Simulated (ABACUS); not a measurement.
# Run report: Na, geometry relaxation (part 2 of 2)

Continued. System: Na (Im-3m, 1 atom in the cell). Method: Kohn-Sham DFT of a periodic cell, BP86, PseudoDojo NC SR 0.4.1 PBE standard, no spin polarisation (ABACUS 3.10.1); cutoff 1210.91 eV, 7×7×7 k-mesh, fermi-dirac of 0.05 eV. The structure derives from an entry of the Crystallography Open Database.

Geometry of the input (Å; fractional positions):
```
3.7083  0.0000  0.0000
-1.2361  3.4962  0.0000
-1.2361  -1.7481  3.0278
Na 0.0000  0.0000  0.0000
```

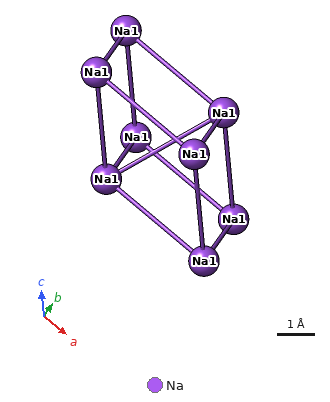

Figure 1. The geometry at step 1 of the log (ball-and-stick view of the cell of the calculation, seen slightly off an axis; atoms are numbered from 1 in the order of the input).

**Output, continued**
```
 SETUP PLANE WAVES FOR WAVE FUNCTIONS
     energy cutoff for wavefunc (unit:Ry) = 89
              fft grid for wave functions = [ 45, 45, 45 ]
                    number of plane waves = 4093
                         number of sticks = 345

 PARALLEL PW FOR WAVE FUNCTIONS
     PROC   COLUMNS(POT)             PW
        1            345           4093
 --------------- sum -------------------
        1            345           4093

 SETUP NONLOCAL PSEUDOPOTENTIALS IN PLANE WAVE BASIS
 Na non-local projectors:
 projector 1 L=0
 projector 2 L=0
 projector 3 L=1
 projector 4 L=1
      TOTAL NUMBER OF NONLOCAL PROJECTORS = 8

 Init Non-Local PseudoPotential table :
 Init Non-Local-Pseudopotential done.

                                     npwx = 3591

 Make real space PAO into reciprocal space.
       max mesh points in Pseudopotential = 1001
     dq(describe PAO in reciprocal space) = 0.01
                                    max q = 1136

 number of pseudo atomic orbitals for Na is 3
WARNING: norm of atomic wavefunction # 3 of atomic type Na is 0.996862, renormalized

 -------------------------------------------
 SELF-CONSISTENT
 -------------------------------------------
                                 init_chg = atomic

 PW ALGORITHM --------------- ION=   1  ELEC=   1--------------------------------
 Notice: Threshold on eigenvalues was too large.
 hsover_error=0.09 > DRHO=0.000748874
 Origin diag ethr = 0.01
 New diag ethr = 8.32082e-06

 Density error is 0.000740162650321
                          Error Threshold = 8.32081853874e-06
----------------------------------------------------------
     Energy           Rydberg                 eV
----------------------------------------------------------
 E_KohnSham     -91.4979593985       -1244.8936031919
 E_Harris       -91.7460374542       -1248.2688782988
 E_Fermi        0.1212497160         1.6496870186
----------------------------------------------------------

 PW ALGORITHM --------------- ION=   1  ELEC=   2--------------------------------

 Density error is 0.000111074224206
                          Error Threshold = 8.22402944801e-06
----------------------------------------------------------
     Energy           Rydberg                 eV
----------------------------------------------------------
 E_KohnSham     -91.4980745437       -1244.8951698226
 E_Harris       -91.5415555689       -1245.4867595200
 E_Fermi        0.1188448935         1.6169677295
----------------------------------------------------------

 PW ALGORITHM --------------- ION=   1  ELEC=   3--------------------------------

 Density error is 1.02540055342e-05
                          Error Threshold = 1.23415804673e-06
----------------------------------------------------------
     Energy           Rydberg                 eV
----------------------------------------------------------
 E_KohnSham     -91.4980865920       -1244.8953337483
 E_Harris       -91.5122524605       -1245.0880702770
 E_Fermi        0.1178362907         1.6032449846
----------------------------------------------------------

 PW ALGORITHM --------------- ION=   1  ELEC=   4--------------------------------

 Density error is 8.27800780791e-08
                          Error Threshold = 1.13933394824e-07
----------------------------------------------------------
     Energy           Rydberg                 eV
----------------------------------------------------------
 E_KohnSham     -91.4980880756       -1244.8953539334
 E_Harris       -91.4988122887       -1244.9052073588
 E_Fermi        0.1174472134         1.5979513164
----------------------------------------------------------

 PW ALGORITHM --------------- ION=   1  ELEC=   5--------------------------------

 Density error is 2.59124677491e-08
                          Error Threshold = 9.19778645324e-10
----------------------------------------------------------
     Energy           Rydberg                 eV
----------------------------------------------------------
 E_KohnSham     -91.4980881257       -1244.8953546157
 E_Harris       -91.4971984694       -1244.8832502203
 E_Fermi        0.1174616054         1.5981471293
----------------------------------------------------------

 PW ALGORITHM --------------- ION=   1  ELEC=   6--------------------------------

 Density error is 4.15872391091e-10
                          Error Threshold = 2.87916308323e-10
----------------------------------------------------------
     Energy           Rydberg                 eV
----------------------------------------------------------
 E_KohnSham     -91.4980881289       -1244.8953546589
 E_KS(sigma->0) -91.4979097551       -1244.8929277595
 E_Harris       -91.4980135364       -1244.8943397759
 E_band         -17.8556016688       -242.9379239138
 E_one_elec     -81.3821739360       -1107.2612811564
 E_Hartree      40.7017353786        553.7755196371
 E_xc           -13.7875670330       -187.5894732056
 E_Ewald        -37.0297257910       -503.8152661351
 E_entropy(-TS) -0.0003567475        -0.0048537989
 E_descf        0.0000000000         0.0000000000
 E_exx          0.0000000000         0.0000000000
 E_Fermi        0.1174578639         1.5980962237
----------------------------------------------------------

 charge density convergence is achieved
 final etot is -1244.8953547 eV
 EFERMI = 1.5980962237 eV

 STATE ENERGY(eV) AND OCCUPATIONS    NSPIN == 1
 1/5 kpoint (Cartesian) = 0.0000 0.0000 0.0000 (3559 pws)
       1       -51.4530     0.00583090
       2       -23.3864     0.00583090
       3       -23.3864     0.00583090
       4       -23.3864     0.00583090
       5       -1.60876     0.00583090
       6        13.3664        0.00000
       7        13.3664        0.00000
       8        13.3664        0.00000
       9        14.3611        0.00000

 2/5 kpoint (Cartesian) = -0.039158 0.027689 0.0000 (3565 pws)
       1       -51.4527      0.0699708
       2       -23.3929      0.0699708
       3       -23.3886      0.0699708
       4       -23.3864      0.0699708
       5       -1.25262      0.0699708
       6        10.2931    2.09306e-77
       7        11.9413        0.00000
       8        12.3600        0.00000
       9        12.7824        0.00000

 3/5 kpoint (Cartesian) = -0.078317 0.055378 0.0000 (3591 pws)
       1       -51.4519      0.0699708
       2       -23.4073      0.0699708
       3       -23.3935      0.0699708
       4       -23.3863      0.0699708
       5      -0.198053      0.0699708
       6        6.82379    2.85198e-47
       7        10.6148    3.36620e-80
       8        11.3225    2.39675e-86
       9        11.5532    2.37613e-88

 4/5 kpoint (Cartesian) = -0.11748 0.083068 0.0000 (3579 pws)
       1       -51.4512      0.0699708
       2       -23.4188      0.0699708
       3       -23.3974      0.0699708
       4       -23.3863      0.0699708
       5        1.51201      0.0593594
       6        3.90303    6.67564e-22
       7        9.93822    2.53212e-74
       8        10.7905    1.00143e-81
       9        10.9399    5.04399e-83

 5/5 kpoint (Cartesian) = -0.039158 -0.055378 0.047959 (3572 pws)
       1       -51.4521       0.139942
       2       -23.4028       0.139942
       3       -23.3911       0.139942
       4       -23.3879       0.139942
       5      -0.547333       0.139942
       6        8.44156    5.06264e-61
       7        9.07025    1.75249e-66
       8        11.2256    3.32852e-85
       9        13.0149        0.00000

------------------------------------------------------------------------------------------
 TOTAL-FORCE (eV/Angstrom)
------------------------------------------------------------------------------------------
                       Na1         0.0000000000         0.0000000000         0.0000000000
------------------------------------------------------------------------------------------

----------------------------------------------------------------
 TOTAL-STRESS (KBAR)
----------------------------------------------------------------
        -0.0621182047         0.0000000000         0.0000000000
         0.0000000000        -0.0621182047         0.0000000000
         0.0000000000         0.0000000000        -0.0621182047
----------------------------------------------------------------
 TOTAL-PRESSURE: -0.062118 KBAR

 --------------------------------------------
 !FINAL_ETOT_IS -1244.8953546589395955 eV
 --------------------------------------------
```

**File opt.log**
```
                Step[ FC]          Energy          fmax
BFGSLineSearch:    0[  0]    -1244.893333       0.0823
BFGSLineSearch:    1[  3]    -1244.895355       0.0014
```

**Standard output**
```
ABACUS v3.10.1

               Atomic-orbital Based Ab-initio Computation at UStc

 dft_functional readin is: GGA_X_B88+GGA_C_P86
 dft_functional in pseudopot file is: PBE
 Please make sure this is what you need

%%%%%%%%%%%%%%%%%%%%%%%%%%%%%%%%%%%%%%%%%%%%%%%%%%%%%%%%%%%%%%%%%%%%%%%%%%%%%%%%%%%%%%%%%%%%%%%%%%%%%%%%%
 Warning: the number of valence electrons in pseudopotential > 1 for Na: [Ne] 3s1
 Pseudopotentials with additional electrons can yield (more) accurate outcomes, but may be less efficient.
 If you're confident that your chosen pseudopotential is appropriate, you can safely ignore this warning.
%%%%%%%%%%%%%%%%%%%%%%%%%%%%%%%%%%%%%%%%%%%%%%%%%%%%%%%%%%%%%%%%%%%%%%%%%%%%%%%%%%%%%%%%%%%%%%%%%%%%%%%%%

 UNIFORM GRID DIM        : 45 * 45 * 45
 UNIFORM GRID DIM(BIG)   : 45 * 45 * 45
func,idGGA_X_B88 106
func,idGGA_C_P86 132
 ---------------------------------------------------------
 Self-consistent calculations for electrons
 ---------------------------------------------------------
 SPIN    KPOINTS         PROCESSORS  THREADS
 1       20              4           4
 ---------------------------------------------------------
 Use plane wave basis
 ---------------------------------------------------------
 ELEMENT NATOM       XC
 Na      1
 ---------------------------------------------------------
 Initial plane wave basis and FFT box
 ---------------------------------------------------------
 -------------------------------------------
 SELF-CONSISTENT :
 -------------------------------------------
 START CHARGE      : atomic
 ITER       ETOT/eV          EDIFF/eV         DRHO
 DA1     -1.24489360e+03   0.00000000e+00   7.4016e-04
 DA2     -1.24489517e+03  -1.56663075e-03   1.1107e-04
 DA3     -1.24489533e+03  -1.63925703e-04   1.0254e-05
 DA4     -1.24489535e+03  -2.01850365e-05   8.2780e-08
 DA5     -1.24489535e+03  -6.82337255e-07   2.5912e-08
 DA6     -1.24489535e+03  -4.32489877e-08   4.1587e-10
----------------------------------------------------------------
 TOTAL-STRESS (KBAR)
----------------------------------------------------------------
        -0.0621182047         0.0000000000         0.0000000000
         0.0000000000        -0.0621182047         0.0000000000
         0.0000000000         0.0000000000        -0.0621182047
----------------------------------------------------------------
 TOTAL-PRESSURE: -0.062118 KBAR
```

**Trajectory as extended XYZ (Å, eV, eV/Å), 2 frames, from step=0 to step=1**
```
1
Lattice="3.7083 0.0000 0.0000 -1.2361 3.4962 0.0000 -1.2361 -1.7481 3.0278" Properties=species:S:1:pos:R:3:forces:R:3 step=0 energy=-1244.89333 pressure_GPa=-0.34
Na    0.0000    0.0000    0.0000    0.0000   0.0000   0.0000
1
Lattice="3.6482 0.0000 0.0000 -1.2161 3.4395 0.0000 -1.2161 -1.7198 2.9787" Properties=species:S:1:pos:R:3:forces:R:3 step=1 energy=-1244.89535 pressure_GPa=-0.01
Na    0.0000    0.0000    0.0000    0.0000   0.0000   0.0000
```
